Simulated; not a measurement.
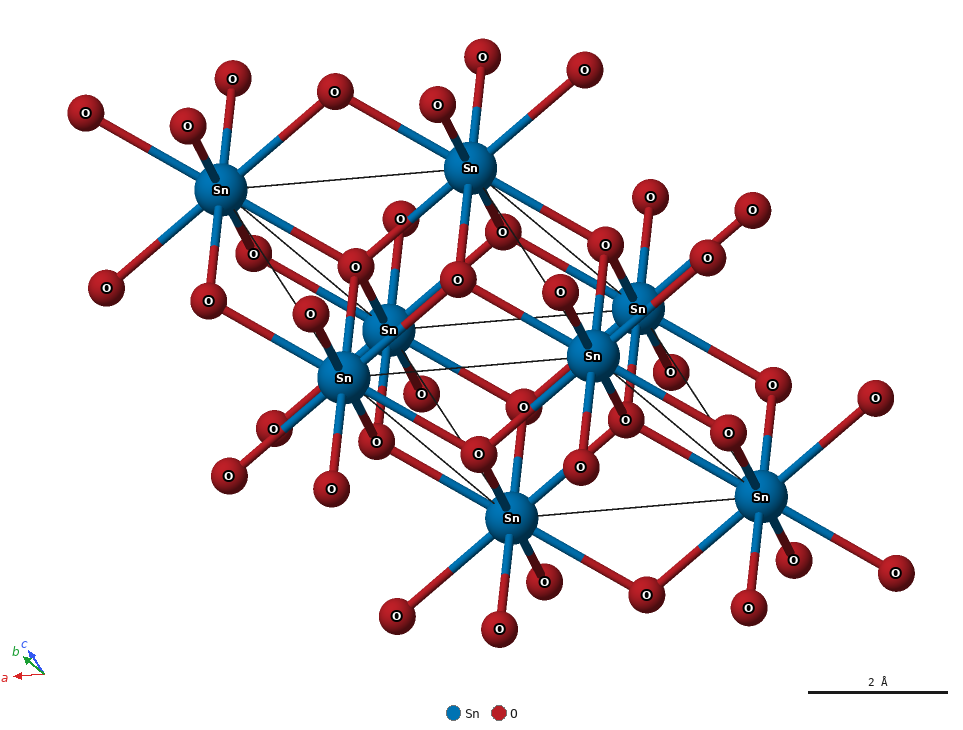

Ball-and-stick representation of a periodic structure, projected from a general direction. The simulation cell is drawn as a box. Some neighbours outside the box are added.

Input deck:
```yaml
crystal:
  lattice:
    - [0.0, 2.5716524213, 2.6102272076]
    - [2.5716524213, 0.0, 2.6102272076]
    - [2.5716524213, 2.5716524213, 0.0]
  atoms:
    - { symbol: Sn, position: [0.0, 0.0, 0.0] }
    - { symbol: O, position: [0.25, 0.25, 0.25] }
    - { symbol: O, position: [0.75, 0.75, 0.75] }
basis:
  ecutwfc: 420
kpoints:
  mp_grid: { grid: [16, 16, 16] }
hamiltonian:
  xc: pbe
scf:
  occupations: { method: gaussian, width: 0.15 }
output:
  forces: true
  stress: true
  eigenvalues: true
```
Run as:
```sh
dft run input.yaml --threads 1 --pin off --max-ram 2560MiB --backend cpu --events-out ev --progress --plain --runs-dir out
```

Calculation details: DFT PBE, scalar-relativistic, plane waves, PAW; plane waves up to 420 eV, Brillouin-zone sampling on a 16×16×16 mesh, Gaussian smearing of 0.15 eV, no spin polarisation.

### Does it come out as a metal, or with a gap?

No gap: in this calculation bands cross the Fermi level.

### State the hydrostatic pressure.

The computed pressure is -2.6 GPa (stretched: it would shrink). The stress isn't hydrostatic: its largest component is 6.7 GPa in size.

Origin of the cell: a structure listed in the Materials Project. The cell was then strained or its atoms displaced on purpose. An electronic-structure calculation with the program was run on it.

Timing: the PBE single point behind this (3 atoms in its input) took 11 s of wall time on one thread of Intel Xeon Platinum 8259CL (Skylake/Cascade Lake), with a peak memory of 0.5 GiB. The host was shared with other jobs. The program was a development build.
